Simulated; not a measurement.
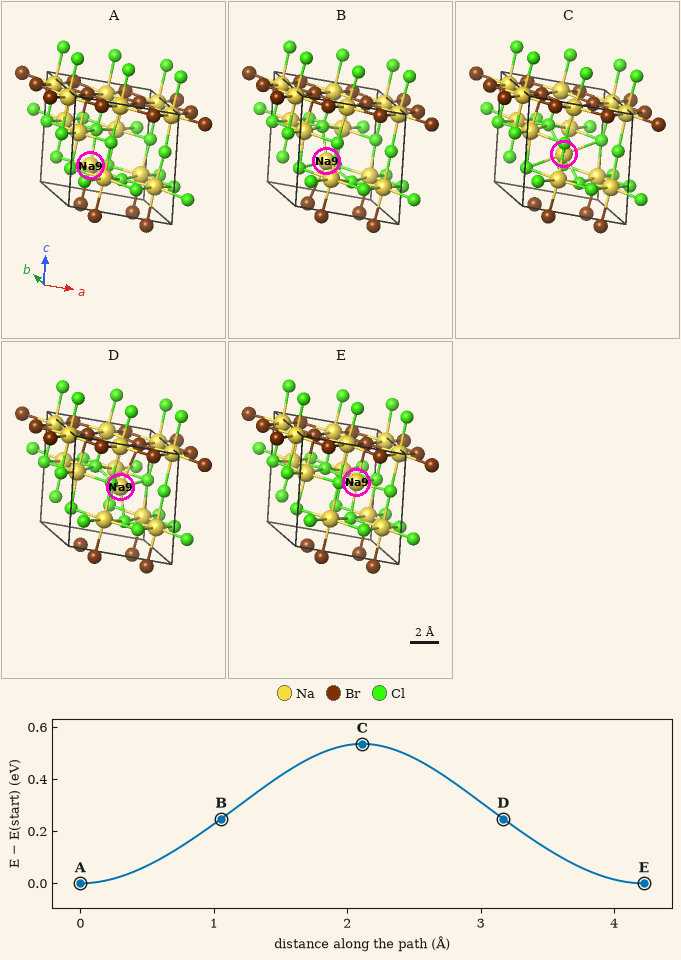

A search for the minimum-energy path of a defect cell of composition Na$_{11}$Br$_{4}$Cl$_{8}$ (cell charge −1) with a Na vacancy (23 atoms in the cell) by the nudged elastic band. Images are numbered from 0 (start) to 4 (end). Frames A to E are images 0, 1, 2, 3, 4. The picture is a ball-and-stick view of the simulation cell (origin moved), seen slightly off an axis. The moving atom is ringed, with any periodic copies. Bonds to atoms that aren't drawn are left out.

These are results of DFT PBEsol, scalar-relativistic, plane waves, PAW, not measurements. Settings: plane-wave cutoff 420 eV; k-point mesh 4 × 4 × 2; Gaussian smearing 0.05 eV; 3 movable images; climbing image from the first iteration; force threshold 0.05 eV/Å; iteration limit 60.

Read off the barrier and say what moves.

The barrier is about 0.54 eV in both directions, with image 2 at the top; the ends have the same energy. It is a vacancy jump: a nearby atom moves into the empty site and leaves its own site empty. A Na atom travels furthest, 3.77 Å from end to end, along [2 −1 2], on a straight line. At the highest image its nearest neighbour (Cl) is 2.49 Å away, against 2.72 Å at the start, and the surrounding atoms stand up to 0.39 Å off the mean of their end positions. The band converged in 5 iterations. The largest component of the band force went from 2.5 to 0.019 eV/Å. The climbing image converged on the top of the path. Its curvatures weren't checked.

Limits of the set-up: the periodic images lie only 8.1 Å apart, so the values are limited by the cell's size; the cell is charged, on a uniform background, and energies carry no finite-size correction.

Run time: the PBEsol path search behind this (23 atoms in its input) took 3.1 min of wall time on 4 threads of AMD EPYC 9R45 (Zen 5), with a peak memory of 4.3 GiB. Command: `dft run input.yaml --threads 4 --pin off --max-ram 9216MiB --backend cpu --events-out ev --progress --plain --runs-dir out`. The host was shared with other jobs. The program was a development build.
